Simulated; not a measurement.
# Pt3Se5: single-point calculation (part 2 of 2)

Continued. System: Pt3Se5 (slab, 16 atoms in the cell). Method: DFT PBEsol, scalar-relativistic, plane waves, PAW, no spin polarisation; cutoff 420 eV, 9×5×1 k-mesh, Gaussian smearing of 0.1 eV. The structure derives from an entry of the Crystallography Open Database. It belongs to a series of runs on one base structure; here: (0 1 2) slab cut from the bulk.

Geometry of the input (Å; fractional positions):
```
3.7607  0.0000  0.0000
0.0000  8.1290  0.0000
0.0000  0.0000  24.7424
Pt 0.5000  0.6790  0.3031
Se 0.0000  0.8793  0.3179
Se 0.5000  0.1576  0.3671
Pt 0.0000  0.3579  0.3819
Se 0.5000  0.5582  0.3967
Se 0.0000  0.8366  0.4458
Pt 0.5000  0.0369  0.4606
Se 0.0000  0.2372  0.4754
Se 0.5000  0.5155  0.5246
Pt 0.0000  0.7158  0.5394
Se 0.5000  0.9162  0.5542
Se 0.0000  0.1945  0.6033
Pt 0.5000  0.3948  0.6181
Se 0.0000  0.5951  0.6329
Se 0.5000  0.8734  0.6821
Pt 0.0000  0.0738  0.6969
```

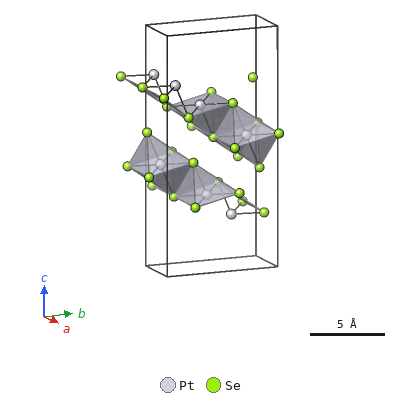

*The structure (polyhedral view of the cell of the calculation, with the vacuum cut short, seen slightly off an axis; polyhedra are completed across the faces of the cell). An atom can appear more than once, as a periodic image.*

### Output, continued
```
  k-point 0: bands = ["-96.5706", "-96.5706", "-96.0233", "-96.0233", "-95.3135", "-95.3135", "-50.8000", "-50.7988", "-50.7853", "-50.7810", "-50.6725", "-50.6723", "-50.3304", "-50.3304", "-50.2602", "-50.2602", "-50.0614", "-50.0614", "-49.6004", "-49.6004", "-49.5927", "-49.5927", "-49.3773", "-49.3773", "-45.9533", "-45.9519", "-45.9362", "-45.9358", "-45.9350", "-45.9342", "-45.8980", "-45.8979", "-45.8958", "-45.8920", "-45.8920", "-45.8911", "-45.8774", "-45.8774", "-45.8736", "-45.8736",
      "-45.8167", "-45.8167", "-45.8144", "-45.8144", "-45.7674", "-45.7672", "-45.7639", "-45.7628", "-45.7573", "-45.7562", "-45.7475", "-45.7464", "-45.7447", "-45.7442", "-45.5517", "-45.5517", "-45.5496", "-45.5496", "-45.5487", "-45.5487", "-45.5430", "-45.5430", "-45.5421", "-45.5421", "-45.4489", "-45.4489", "-45.4489", "-45.4489", "-45.3342", "-45.3342", "-45.2961", "-45.2961", "-45.2697", "-45.2697", "-12.6208", "-11.8934", "-11.2371", "-11.1836", "-11.1437", "-10.7812",
      "-10.7440", "-10.4684", "-10.1496", "-9.9183", "-3.9914", "-3.9425", "-3.6302", "-3.5890", "-3.3852", "-3.1864", "-3.0879", "-2.8544", "-2.7606", "-2.6967", "-2.6683", "-2.4306", "-1.9510", "-1.8719", "-1.6802", "-1.5057", "-1.3698", "-1.3616", "-1.3168", "-1.1803", "-1.1252", "-1.0731", "-0.9251", "-0.8368", "-0.5879", "-0.5025", "-0.3977", "-0.2995", "-0.2314", "-0.1449", "-0.1130", "-0.0244", "0.1743", "0.1910", "0.3097", "0.4694",
      "0.6008", "0.6119", "0.6387", "0.7965", "1.1121", "1.1933", "1.2604", "1.6314", "1.6898", "1.8147", "2.3173", "2.6309", "2.8243", "3.0124", "3.2870", "3.6208", "3.6337", "3.7287", "3.9092", "4.0601", "4.0894", "4.3364", "4.5825", "4.6569", "4.7757", "5.0890", "6.5245", "6.8641", "7.0152", "7.2420", "7.5193", "7.6192", "7.7264", "7.8776", "8.2965", "8.4499", "8.4536", "8.6521", "8.7114", "8.9203",
      "9.0132"]
  k-point 1: bands = ["-96.5706", "-96.5706", "-96.0233", "-96.0233", "-95.3135", "-95.3135", "-50.8000", "-50.7988", "-50.7853", "-50.7810", "-50.6725", "-50.6723", "-50.3304", "-50.3304", "-50.2602", "-50.2602", "-50.0614", "-50.0614", "-49.6004", "-49.6004", "-49.5927", "-49.5927", "-49.3773", "-49.3773", "-45.9533", "-45.9519", "-45.9362", "-45.9358", "-45.9350", "-45.9342", "-45.8980", "-45.8979", "-45.8958", "-45.8920", "-45.8920", "-45.8911", "-45.8774", "-45.8774", "-45.8736", "-45.8736",
      "-45.8167", "-45.8167", "-45.8144", "-45.8144", "-45.7674", "-45.7672", "-45.7639", "-45.7628", "-45.7573", "-45.7562", "-45.7475", "-45.7464", "-45.7447", "-45.7442", "-45.5517", "-45.5517", "-45.5496", "-45.5496", "-45.5487", "-45.5487", "-45.5430", "-45.5430", "-45.5421", "-45.5421", "-45.4489", "-45.4489", "-45.4489", "-45.4489", "-45.3342", "-45.3342", "-45.2961", "-45.2961", "-45.2697", "-45.2697", "-12.5563", "-11.8735", "-11.6001", "-11.1848", "-10.9926", "-10.7928",
      "-10.6781", "-10.3966", "-10.1091", "-9.9220", "-4.2086", "-3.8874", "-3.5880", "-3.4737", "-3.3607", "-3.1728", "-3.0930", "-2.9359", "-2.7919", "-2.7266", "-2.6596", "-2.4795", "-2.0710", "-1.8388", "-1.7059", "-1.4606", "-1.3745", "-1.3739", "-1.3577", "-1.2263", "-1.0796", "-1.0593", "-0.9078", "-0.7311", "-0.5824", "-0.4939", "-0.4208", "-0.3106", "-0.2431", "-0.0874", "-0.0827", "0.1218", "0.1781", "0.2661", "0.3538", "0.4561",
      "0.5884", "0.6147", "0.7834", "0.9861", "1.0974", "1.1115", "1.5085", "1.5173", "1.6508", "1.6581", "2.1031", "2.5021", "2.6876", "2.9313", "3.0290", "3.4164", "3.5130", "3.9339", "3.9550", "3.9896", "4.2995", "4.4478", "4.5578", "4.7659", "4.9235", "5.0877", "6.6289", "6.7991", "7.0002", "7.4861", "7.5606", "7.6523", "7.8884", "8.0124", "8.2483", "8.2912", "8.4697", "8.5115", "8.7445", "8.9427",
      "9.2079"]
  k-point 2: bands = ["-96.5706", "-96.5706", "-96.0233", "-96.0233", "-95.3135", "-95.3135", "-50.8000", "-50.7988", "-50.7853", "-50.7810", "-50.6725", "-50.6723", "-50.3304", "-50.3304", "-50.2602", "-50.2602", "-50.0614", "-50.0614", "-49.6004", "-49.6004", "-49.5927", "-49.5927", "-49.3773", "-49.3773", "-45.9533", "-45.9519", "-45.9362", "-45.9358", "-45.9350", "-45.9342", "-45.8980", "-45.8979", "-45.8958", "-45.8920", "-45.8920", "-45.8911", "-45.8774", "-45.8774", "-45.8736", "-45.8736",
      "-45.8167", "-45.8167", "-45.8144", "-45.8144", "-45.7674", "-45.7672", "-45.7639", "-45.7628", "-45.7573", "-45.7562", "-45.7475", "-45.7464", "-45.7447", "-45.7442", "-45.5517", "-45.5517", "-45.5496", "-45.5496", "-45.5487", "-45.5487", "-45.5430", "-45.5430", "-45.5421", "-45.5421", "-45.4489", "-45.4489", "-45.4489", "-45.4489", "-45.3342", "-45.3342", "-45.2961", "-45.2961", "-45.2697", "-45.2697", "-12.3695", "-12.0722", "-11.6596", "-11.3699", "-11.0131", "-10.7261",
      "-10.5607", "-10.3077", "-10.0440", "-9.9256", "-4.4655", "-3.7992", "-3.4471", "-3.3399", "-3.3111", "-3.1164", "-3.1068", "-3.0203", "-2.8439", "-2.8331", "-2.7879", "-2.7300", "-1.9761", "-1.9194", "-1.6737", "-1.4582", "-1.4296", "-1.3717", "-1.3670", "-1.1884", "-1.0536", "-1.0168", "-0.9062", "-0.6090", "-0.5715", "-0.4718", "-0.3775", "-0.3343", "-0.2757", "-0.1297", "0.0634", "0.1794", "0.2140", "0.2537", "0.4138", "0.6465",
      "0.6471", "0.7754", "1.0533", "1.0631", "1.2894", "1.3191", "1.3390", "1.3714", "1.4637", "1.7244", "1.8938", "2.0741", "2.1787", "2.7719", "2.9825", "3.2876", "3.3639", "3.8908", "4.0817", "4.0971", "4.1500", "4.5424", "4.6937", "5.0036", "5.1016", "5.1397", "6.6791", "6.9572", "7.3639", "7.5250", "7.6212", "7.6903", "7.8899", "7.9473", "8.1684", "8.3194", "8.3915", "8.5961", "8.7083", "8.9887",
      "9.0604"]
  k-point 14: bands = ["-96.5705", "-96.5705", "-96.0232", "-96.0232", "-95.3135", "-95.3135", "-50.8053", "-50.8051", "-50.7832", "-50.7824", "-50.6722", "-50.6721", "-50.3361", "-50.3361", "-50.2600", "-50.2600", "-50.0610", "-50.0610", "-49.6002", "-49.6002", "-49.5978", "-49.5978", "-49.3770", "-49.3770", "-45.9525", "-45.9523", "-45.9362", "-45.9362", "-45.9346", "-45.9345", "-45.8978", "-45.8978", "-45.8948", "-45.8941", "-45.8910", "-45.8909", "-45.8776", "-45.8776", "-45.8734", "-45.8734",
      "-45.8171", "-45.8171", "-45.8141", "-45.8141", "-45.7671", "-45.7671", "-45.7636", "-45.7635", "-45.7567", "-45.7565", "-45.7474", "-45.7472", "-45.7442", "-45.7441", "-45.5515", "-45.5515", "-45.5500", "-45.5500", "-45.5485", "-45.5485", "-45.5432", "-45.5432", "-45.5419", "-45.5419", "-45.4494", "-45.4494", "-45.4486", "-45.4486", "-45.3343", "-45.3343", "-45.2962", "-45.2962", "-45.2695", "-45.2695", "-11.2758", "-11.1824", "-10.9586", "-10.8948", "-10.7618", "-10.6901",
      "-10.6181", "-10.5566", "-9.9813", "-9.9517", "-4.2723", "-4.2107", "-3.8983", "-3.8440", "-3.4333", "-3.2875", "-2.9471", "-2.8809", "-2.8168", "-2.7108", "-2.5103", "-2.4052", "-2.1594", "-1.8761", "-1.7964", "-1.7267", "-1.6113", "-1.4687", "-1.3491", "-1.3001", "-1.1466", "-1.1185", "-1.0563", "-0.9624", "-0.6976", "-0.6535", "-0.4696", "-0.4180", "-0.3363", "-0.2706", "-0.2138", "-0.1704", "-0.1084", "0.0199", "0.0856", "0.1116",
      "0.1911", "0.2330", "0.3831", "0.4621", "0.6274", "0.6637", "0.7266", "0.7407", "0.9132", "0.9611", "1.5747", "1.6544", "2.2616", "2.3502", "2.4635", "2.5160", "3.1904", "3.3092", "3.6914", "3.7282", "4.0957", "4.5261", "4.5643", "4.6876", "5.2944", "5.3623", "6.7631", "6.7739", "7.5526", "7.9214", "8.3668", "8.3956", "8.5971", "8.6652", "8.9565", "9.1082", "9.3010", "9.4524", "9.6008", "9.8180",
      "10.0009"]
```

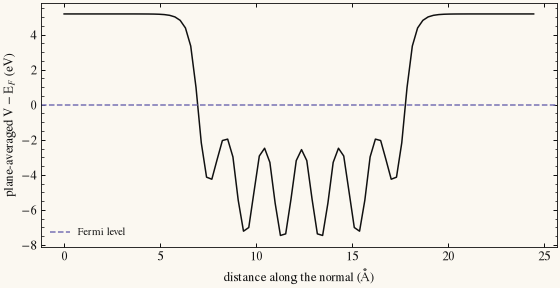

*Plane average of the electrostatic potential energy of an electron across the cell, from the Fermi level.*

The vacuum level lies 5.18 eV above the Fermi level.

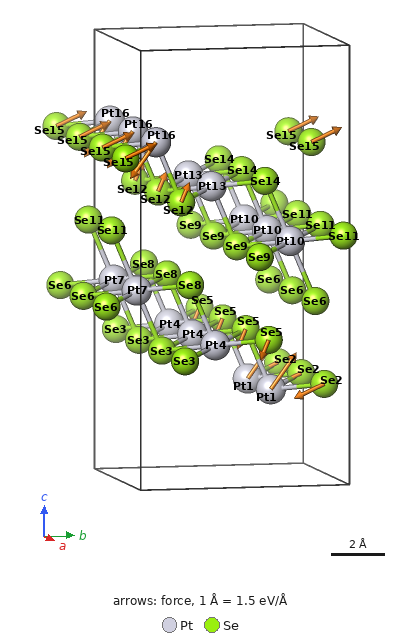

*Forces on the atoms as orange arrows (ball-and-stick view of the 2 × 1 repeat of the cell, with the vacuum cut short, seen slightly off an axis; bonded neighbours outside the cell are drawn too; atoms are numbered from 1 in the order of the input); the smallest are left out.*

The largest act on Pt1, Pt16 (2.57 eV/Å); Se2, Se15 (1.96 eV/Å); Se5, Se12 (1.26 eV/Å). The geometry is not a stationary point of this energy.

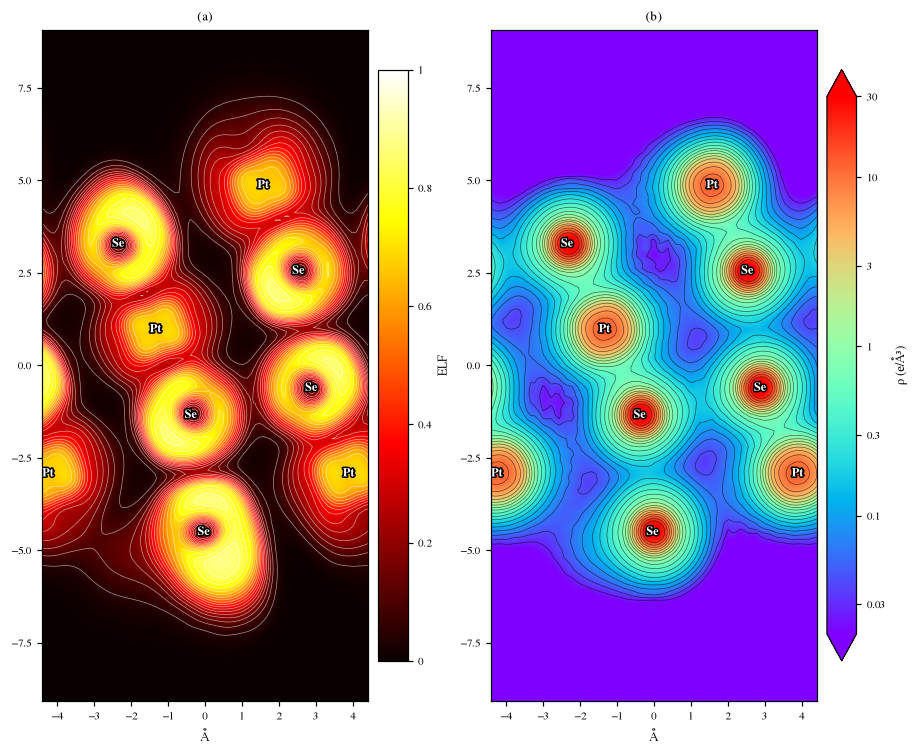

*(a) ELF; (b) valence electron density on the (100) plane of the calculation cell, a cut from vacuum to vacuum.*

The section cuts through Se and Pt sites. Pt–Se (2.51 Å): ρ at the midpoint is about 0.57 e/Å³; the ELF is about 0.45 at the midpoint. The density dies away to nearly zero in the vacuum. The strong features right at Pt lie inside the PAW spheres (semicore, d or f shells) and say nothing about bonding. The plotted fields are those of the smooth pseudo-waves, so they aren't physical inside the PAW spheres.

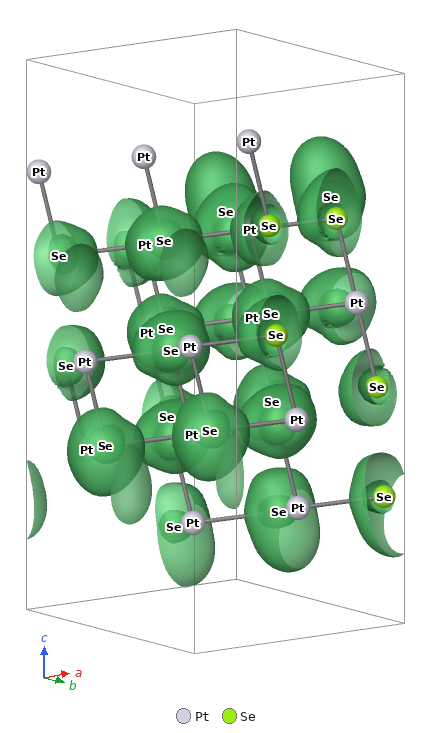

*Isosurface of the electron localisation function at 0.65 (green), seen at an oblique angle. Only the valence region is drawn (cores and ρ < 0.01 e/Å³ removed). Sticks mark near contacts.*

Values along some short contacts: Pt–Se (2.51 Å): the ELF is about 0.45 at the midpoint.

### Key numbers

- outcome: converged
- electrons treated: 268
- free energy: −128545.2236 eV
- work function, top face: 5.18 eV
- work function, bottom face: 5.18 eV
- Fermi energy: 2.596 eV
- gap on the k-point mesh: none (metallic)
- work function (upper face): 5.18 eV
- largest force (length of the vector): 2.568 eV/Å
- hardware: 2 threads of Intel Xeon @ 2.50GHz (Skylake/Cascade Lake), 189 GiB of memory available, shared host
- wall time: 3.5 min (CPU time 6.8 min)
- peak memory: 2.3 GiB

### Remarks

Warnings of the run: the exchange-correlation potential is rough where the density is thin. Spin–orbit coupling is left out, which matters for Pt.
